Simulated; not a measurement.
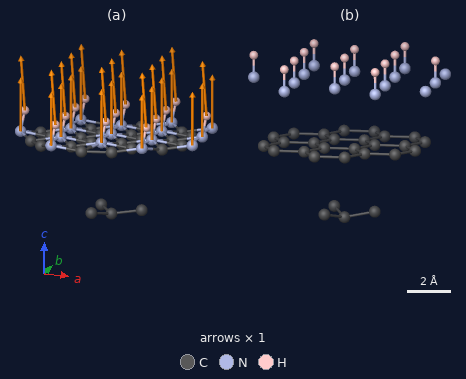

The structure of a slab of composition HC8N (cut from the Fd-3m phase) before (left) and after (right) a constrained relaxation, at one scale. The orange arrows give the displacements, at their true length.

A ball-and-stick model of the atoms within 5.0 Å of the atom that moves most (axes of the 3 × 3 repeat of the cell, outlined in the plane, without the vacuum), seen slightly off an axis.

Case: NH put at a hollow C-C site. The slab is the (1 1 1) face of C with NH on it. 4 atoms are held fixed.

Method: DFT PBEsol, scalar-relativistic, plane waves, PAW. Settings: plane-wave cutoff 420 eV; k-point mesh 12 × 12 × 1; occupations gaussian; smearing width 0.05 eV; collinear spin; dipole correction; atoms relaxed in a fixed cell; force threshold 0.03 eV/Å; at most 70 steps.

### What changed between the two?

The H atom moves most: 2.63 Å along the normal (+c). Largest moves by element: H 2.63 Å, N 2.57 Å, C 0.24 Å. The cell doesn't change. Some distances before and after: C–N 1.471 → 3.387 Å, H–N 1.020 → 1.052 Å, C–C 1.466 → 1.483 Å. Near contacts open, among them: C–N (1.47 → 3.38 Å), C–N (1.47 → 3.39 Å). The energy falls by 16.614 eV per cell of the calculation in 20 geometry steps. Largest force component left free by the constraints: 11 eV/Å at the start, 0.025 eV/Å at the end. The program noted that the starting moments weren't kept. The run may lie on a higher electronic state than the lowest, so the end point isn't shown to be the ground-state structure. The run took 21 min on 2 threads of Arm Neoverse V2, on a shared host, peak memory 1.5 GiB.

Limits of the set-up: the periodic images lie only 2.5 Å apart, so the values are limited by the cell's size.
